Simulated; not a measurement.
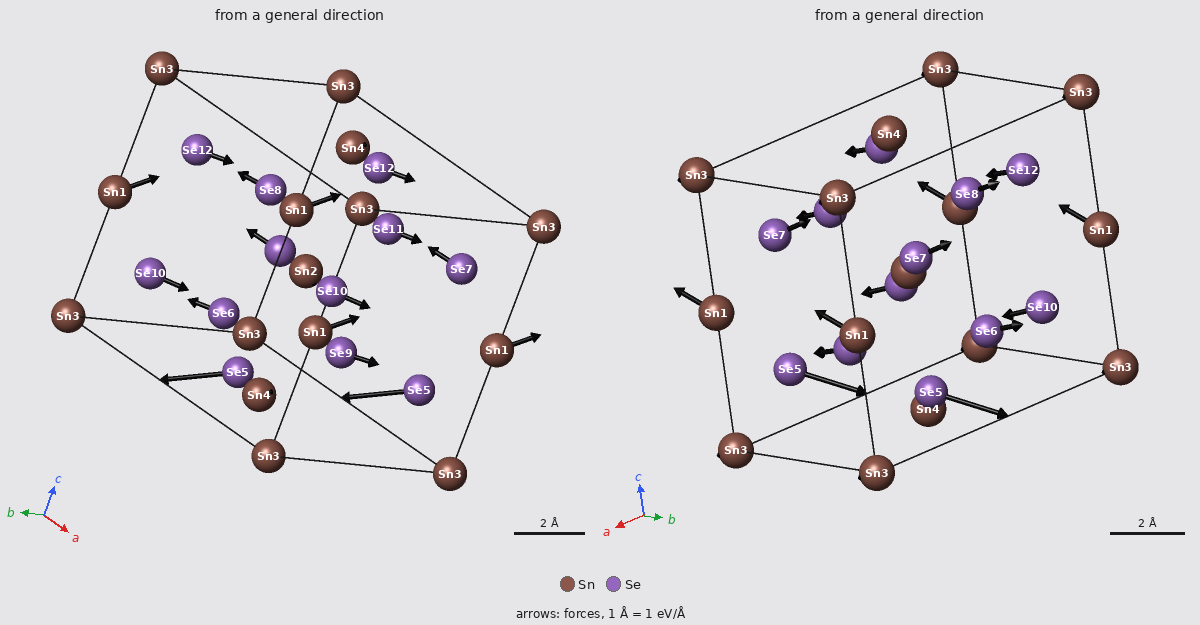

This spheres-only model is shown from two general directions. The parallelepiped is the simulation cell. The arrows are the computed forces on the atoms.

System: SnSe$_{2}$. Results below were computed with an electronic-structure code, DFT PBE, scalar-relativistic, plane waves, PAW; the settings were an energy cutoff of 420 eV, k-points on a 6×6×6 grid, Gaussian smearing of 0.05 eV, no spin polarisation.

**Would an optimiser stop at this geometry?**

No. The atoms still feel forces of up to about 1.9 eV/Å, far above a usual threshold of 0.01 to 0.03 eV/Å.

**Identify the atom with the maximum force.**

Se5, about 1.9 eV/Å.

The structure comes from a structure as deposited in the Crystallography Open Database. The cell was then strained or its atoms displaced on purpose. The program was used for an electronic-structure calculation on it.

Time and hardware: a run of the PBE single point behind this (12 atoms in its input) needed 96 s of wall time on 2 threads of Intel Xeon Platinum 8488C (Sapphire Rapids), with a peak memory of 1.8 GiB. The host was shared, so the time is rough. The program was a development build.
